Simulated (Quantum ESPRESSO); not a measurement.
**KI: density-of-states run (part 2 of 2)**

The same run, continued: KI (Fm-3m, 2 atoms in the cell); Kohn-Sham DFT of a periodic cell, PBEsol with D3(BJ), PseudoDojo 0.4 SR PBEsol stringent, spin-polarised (Quantum ESPRESSO 7.5); cutoff 1224.51 eV, 5×5×5 k-mesh, methfessel-paxton of 0.05 eV, collinear spins. The structure derives from an entry of the Crystallography Open Database.

Geometry of the input (Å; fractional positions):
```
0.0000  3.5328  3.5328
3.5328  0.0000  3.5328
3.5328  3.5328  0.0000
I  0.5000  0.5000  0.5000
K  0.0000  0.0000  0.0000
```

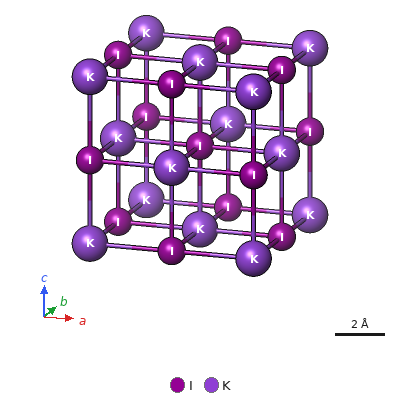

The structure (ball-and-stick view of the cell 4 times as large as that of the calculation, set on its symmetry axes, seen slightly off an axis). An atom can appear more than once, as a periodic image.

### What the program printed, continued
```
   -40.3991 -40.3991 -40.3961 -40.3961 -40.3961 -25.9751  -9.5281  -9.5281
    -9.5281  -8.1996   2.3490   2.3490   2.3490   6.1655   8.7940   8.7940
     8.7940   9.5360   9.5360  12.0000  15.0470  15.0471  15.0472

          k = 0.1414 0.1414-0.1414 (  8567 PWs)   bands (ev):

   -40.3991 -40.3991 -40.3961 -40.3961 -40.3961 -25.9744  -9.5903  -9.5289
    -9.5289  -8.0935   1.7789   2.2231   2.2231   7.0001   8.7191   9.2057
     9.2057   9.9892   9.9892  13.0087  13.3696  13.7855  13.7856

          k = 0.2828 0.2828-0.2828 (  8598 PWs)   bands (ev):

   -40.3990 -40.3990 -40.3961 -40.3961 -40.3961 -25.9732  -9.6765  -9.5303
    -9.5303  -7.9337   1.1027   2.0372   2.0372   7.6829   9.6852  10.1244
    10.1244  10.9690  10.9690  11.7105  12.4994  12.4994  14.2843

          k = 0.2828-0.0000 0.0000 (  8568 PWs)   bands (ev):

   -40.3991 -40.3990 -40.3961 -40.3961 -40.3961 -25.9741  -9.5816  -9.5346
    -9.5346  -8.0892   1.7124   2.1991   2.1991   7.1803   8.0300   9.7221
     9.7221   9.7986  10.2573  12.8422  13.4885  13.5406  13.5406

          k = 0.4243 0.1414-0.1414 (  8574 PWs)   bands (ev):

   -40.3991 -40.3990 -40.3961 -40.3961 -40.3961 -25.9731  -9.6281  -9.5386
    -9.5375  -7.9954   1.3279   1.9564   2.0502   7.8195   8.4584   9.9709
    10.2191  10.7897  10.9616  12.2862  12.5176  12.9178  14.6091

          k =-0.1414-0.4243 0.4243 (  8581 PWs)   bands (ev):

   -40.3991 -40.3990 -40.3961 -40.3961 -40.3961 -25.9727  -9.6530  -9.5463
    -9.5336  -7.9428   1.1958   1.8015   1.9835   8.2105   9.2666   9.7423
    10.5598  10.7888  11.2208  12.1969  12.4334  12.4938  14.1470

          k = 0.0000-0.2828 0.2828 (  8572 PWs)   bands (ev):

   -40.3991 -40.3990 -40.3961 -40.3961 -40.3961 -25.9735  -9.6302  -9.5422
    -9.5283  -8.0015   1.4103   2.0000   2.0845   7.9028   8.5782   9.5992
     9.6960  10.6994  10.8095  12.0372  12.9612  13.1882  14.7452

          k = 0.5657-0.0000 0.0000 (  8572 PWs)   bands (ev):

   -40.3991 -40.3990 -40.3961 -40.3960 -40.3960 -25.9725  -9.5846  -9.5453
    -9.5453  -8.0471   1.3409   2.0054   2.0054   7.2891   8.0616  10.3261
    10.3703  11.6993  11.6993  11.8337  12.8455  12.8455  14.9232

          k = 0.0000-0.5657 0.5657 (  8582 PWs)   bands (ev):

   -40.3991 -40.3990 -40.3961 -40.3960 -40.3960 -25.9723  -9.5817  -9.5701
    -9.5430  -8.0132   1.4264   1.6922   1.9647   7.6590   8.6296  10.1450
    10.6938  10.7057  11.5019  12.3888  12.9201  13.1916  14.2039

          k =-0.1414-0.4243 0.7071 (  8596 PWs)   bands (ev):

   -40.3991 -40.3990 -40.3961 -40.3961 -40.3960 -25.9724  -9.6088  -9.5547
    -9.5467  -7.9855   1.3999   1.7459   1.8694   8.2936   8.8962   9.1514
    10.7577  10.9626  11.4812  12.3650  12.5790  12.6682  14.4999

 ------ SPIN DOWN ----------

          k = 0.0000 0.0000 0.0000 (  8609 PWs)   bands (ev):

   -40.3990 -40.3990 -40.3961 -40.3961 -40.3961 -25.9751  -9.5281  -9.5281
    -9.5281  -8.1996   2.3491   2.3491   2.3491   6.1654   8.7940   8.7940
     8.7940   9.5359   9.5359  11.9999  15.0470  15.0470  15.0471

          k = 0.1414 0.1414-0.1414 (  8567 PWs)   bands (ev):

   -40.3990 -40.3990 -40.3961 -40.3961 -40.3961 -25.9744  -9.5903  -9.5289
    -9.5289  -8.0935   1.7789   2.2231   2.2231   7.0001   8.7191   9.2057
     9.2057   9.9891   9.9891  13.0087  13.3696  13.7855  13.7855

          k = 0.2828 0.2828-0.2828 (  8598 PWs)   bands (ev):

   -40.3990 -40.3990 -40.3961 -40.3960 -40.3960 -25.9732  -9.6765  -9.5303
    -9.5303  -7.9336   1.1027   2.0372   2.0372   7.6828   9.6851  10.1244
    10.1244  10.9690  10.9690  11.7105  12.4994  12.4994  14.2843

          k = 0.2828-0.0000 0.0000 (  8568 PWs)   bands (ev):

   -40.3990 -40.3990 -40.3961 -40.3961 -40.3961 -25.9741  -9.5816  -9.5346
    -9.5346  -8.0891   1.7124   2.1991   2.1991   7.1802   8.0300   9.7221
     9.7221   9.7986  10.2573  12.8422  13.4884  13.5406  13.5406

          k = 0.4243 0.1414-0.1414 (  8574 PWs)   bands (ev):

   -40.3990 -40.3990 -40.3961 -40.3960 -40.3960 -25.9731  -9.6281  -9.5386
    -9.5375  -7.9954   1.3279   1.9564   2.0503   7.8195   8.4584   9.9709
    10.2191  10.7897  10.9616  12.2862  12.5176  12.9178  14.6091

          k =-0.1414-0.4243 0.4243 (  8581 PWs)   bands (ev):

   -40.3990 -40.3990 -40.3961 -40.3960 -40.3960 -25.9727  -9.6530  -9.5463
    -9.5336  -7.9428   1.1958   1.8016   1.9835   8.2104   9.2665   9.7423
    10.5598  10.7888  11.2207  12.1969  12.4334  12.4938  14.1468

          k = 0.0000-0.2828 0.2828 (  8572 PWs)   bands (ev):

   -40.3990 -40.3990 -40.3961 -40.3961 -40.3961 -25.9735  -9.6302  -9.5422
    -9.5283  -8.0014   1.4103   2.0000   2.0846   7.9027   8.5782   9.5991
     9.6960  10.6994  10.8095  12.0372  12.9612  13.1882  14.7445

          k = 0.5657-0.0000 0.0000 (  8572 PWs)   bands (ev):

   -40.3991 -40.3990 -40.3961 -40.3960 -40.3960 -25.9725  -9.5846  -9.5453
    -9.5453  -8.0470   1.3409   2.0054   2.0054   7.2890   8.0615  10.3261
    10.3702  11.6993  11.6993  11.8337  12.8455  12.8455  14.9233

          k = 0.0000-0.5657 0.5657 (  8582 PWs)   bands (ev):

   -40.3991 -40.3990 -40.3961 -40.3960 -40.3960 -25.9723  -9.5817  -9.5701
    -9.5430  -8.0132   1.4264   1.6923   1.9647   7.6589   8.6296  10.1450
    10.6938  10.7057  11.5019  12.3888  12.9201  13.1916  14.2039

          k =-0.1414-0.4243 0.7071 (  8596 PWs)   bands (ev):

   -40.3990 -40.3990 -40.3961 -40.3960 -40.3960 -25.9724  -9.6088  -9.5547
    -9.5467  -7.9854   1.3999   1.7459   1.8695   8.2936   8.8962   9.1513
    10.7577  10.9625  11.4812  12.3650  12.5789  12.6682  14.4998

     the Fermi energy is     4.9635 ev

!    total energy              =    -308.29541749 Ry
     estimated scf accuracy    <          3.5E-10 Ry
     smearing contrib. (-TS)   =       0.00000000 Ry
     internal energy E=F+TS    =    -308.29541749 Ry

     The total energy is F=E-TS. E is the sum of the following terms:
     one-electron contribution =    -171.57098977 Ry
     hartree contribution      =      88.72260450 Ry
     xc contribution           =     -73.38672970 Ry
     ewald contribution        =    -152.02697420 Ry
     DFT-D3 Dispersion         =      -0.03332832 Ry

     total magnetization       =    -0.00 Bohr mag/cell
     absolute magnetization    =     0.00 Bohr mag/cell

     convergence has been achieved in  10 iterations

     Forces acting on atoms (cartesian axes, Ry/au):

     atom    1 type  1   force =     0.00000000    0.00000000   -0.00000000
     atom    2 type  2   force =     0.00000000    0.00000000   -0.00000000

     Total force =     0.000000     Total SCF correction =     0.000000

     Computing stress (Cartesian axis) and pressure

          total   stress  (Ry/bohr**3)                   (kbar)     P=      -11.02
  -0.00007494   0.00000000  -0.00000000          -11.02        0.00       -0.00
   0.00000000  -0.00007494   0.00000000            0.00      -11.02        0.00
   0.00000000   0.00000000  -0.00007494            0.00        0.00      -11.02

=------------------------------------------------------------------------------=
   JOB DONE.
=------------------------------------------------------------------------------=
```

### File pp_density.out
```
This program is part of the open-source Quantum ESPRESSO suite
     for quantum simulation of materials; please cite
         "P. Giannozzi et al., J. Phys.:Condens. Matter 21 395502 (2009);
         "P. Giannozzi et al., J. Phys.:Condens. Matter 29 465901 (2017);
         "P. Giannozzi et al., J. Chem. Phys. 152 154105 (2020);
          URL
     in publications or presentations arising from this work. More details at

     ./tmp/pwscf.save/

     IMPORTANT: XC functional enforced from input :
     Exchange-correlation= PBESOL
                           (   1   4  10   8   0   0   0)
     Any further DFT definition will be discarded
     Please, verify this is what you really want

     G-vector sticks info
     --------------------
     sticks:   dense  smooth     PW     G-vecs:    dense   smooth      PW
     Sum        2221    2221    613                68873    68873   10081

     Using Slab Decomposition

     Calling punch_plot, plot_num =   0
     Writing data to file  density.dat
     Reading data from file  density.dat

     Writing data to be plotted to file density.cube
     Plot Type: 3D                     Output format: Gaussian cube

=------------------------------------------------------------------------------=
   JOB DONE.
=------------------------------------------------------------------------------=
```

### File pp_potential.out
```
This program is part of the open-source Quantum ESPRESSO suite
     for quantum simulation of materials; please cite
         "P. Giannozzi et al., J. Phys.:Condens. Matter 21 395502 (2009);
         "P. Giannozzi et al., J. Phys.:Condens. Matter 29 465901 (2017);
         "P. Giannozzi et al., J. Chem. Phys. 152 154105 (2020);
          URL
     in publications or presentations arising from this work. More details at

     ./tmp/pwscf.save/

     IMPORTANT: XC functional enforced from input :
     Exchange-correlation= PBESOL
                           (   1   4  10   8   0   0   0)
     Any further DFT definition will be discarded
     Please, verify this is what you really want

     G-vector sticks info
     --------------------
     sticks:   dense  smooth     PW     G-vecs:    dense   smooth      PW
     Sum        2221    2221    613                68873    68873   10081

     Using Slab Decomposition

     Calling punch_plot, plot_num =  11
     Writing data to file  potential.dat
     Reading data from file  potential.dat

     Writing data to be plotted to file potential.cube
     Plot Type: 3D                     Output format: Gaussian cube

=------------------------------------------------------------------------------=
   JOB DONE.
=------------------------------------------------------------------------------=
```

### File pp_elf.out
```
This program is part of the open-source Quantum ESPRESSO suite
     for quantum simulation of materials; please cite
         "P. Giannozzi et al., J. Phys.:Condens. Matter 21 395502 (2009);
         "P. Giannozzi et al., J. Phys.:Condens. Matter 29 465901 (2017);
         "P. Giannozzi et al., J. Chem. Phys. 152 154105 (2020);
          URL
     in publications or presentations arising from this work. More details at

     ./tmp/pwscf.save/

     IMPORTANT: XC functional enforced from input :
     Exchange-correlation= PBESOL
                           (   1   4  10   8   0   0   0)
     Any further DFT definition will be discarded
     Please, verify this is what you really want

     G-vector sticks info
     --------------------
     sticks:   dense  smooth     PW     G-vecs:    dense   smooth      PW
     Sum        2221    2221    613                68873    68873   10081

     Using Slab Decomposition

     Calling punch_plot, plot_num =   8
     Message from routine do_elf_kin:
     elf/kin + US not fully implemented
     Writing data to file  elf.dat
     Reading data from file  elf.dat

     Writing data to be plotted to file elf.cube
     Plot Type: 3D                     Output format: Gaussian cube

=------------------------------------------------------------------------------=
   JOB DONE.
=------------------------------------------------------------------------------=
```

### File dos.out
```
This program is part of the open-source Quantum ESPRESSO suite
     for quantum simulation of materials; please cite
         "P. Giannozzi et al., J. Phys.:Condens. Matter 21 395502 (2009);
         "P. Giannozzi et al., J. Phys.:Condens. Matter 29 465901 (2017);
         "P. Giannozzi et al., J. Chem. Phys. 152 154105 (2020);
          URL
     in publications or presentations arising from this work. More details at

     ./tmp/pwscf.save/

     IMPORTANT: XC functional enforced from input :
     Exchange-correlation= PBESOL
                           (   1   4  10   8   0   0   0)
     Any further DFT definition will be discarded
     Please, verify this is what you really want

     G-vector sticks info
     --------------------
     sticks:   dense  smooth     PW     G-vecs:    dense   smooth      PW
     Sum        2221    2221    637                68873    68873   10369

     Using Slab Decomposition

     Optimized tetrahedron method used

     [opt_tetra]  Optimized tetrahedron method is used.

=------------------------------------------------------------------------------=
   JOB DONE.
=------------------------------------------------------------------------------=
```

### Key numbers

```tsv
quantity	value
outcome	converged
space group (tolerance 0.01 Å)	Fm-3m (225)
electrons treated	26
free energy	−4194.5728 eV
Fermi energy	4.964 eV
gap on the k-point mesh	3.82 eV
net moment of the cell	0.00 μB
integrated absolute moment	0.00 μB
pressure	−1.10 GPa
largest force (length of the vector)	under 0.001 eV/Å
hardware	1 thread of Arm Neoverse V2, 24 GiB of memory available, shared host
wall time	3.9 min
peak memory	0.25 GiB
```
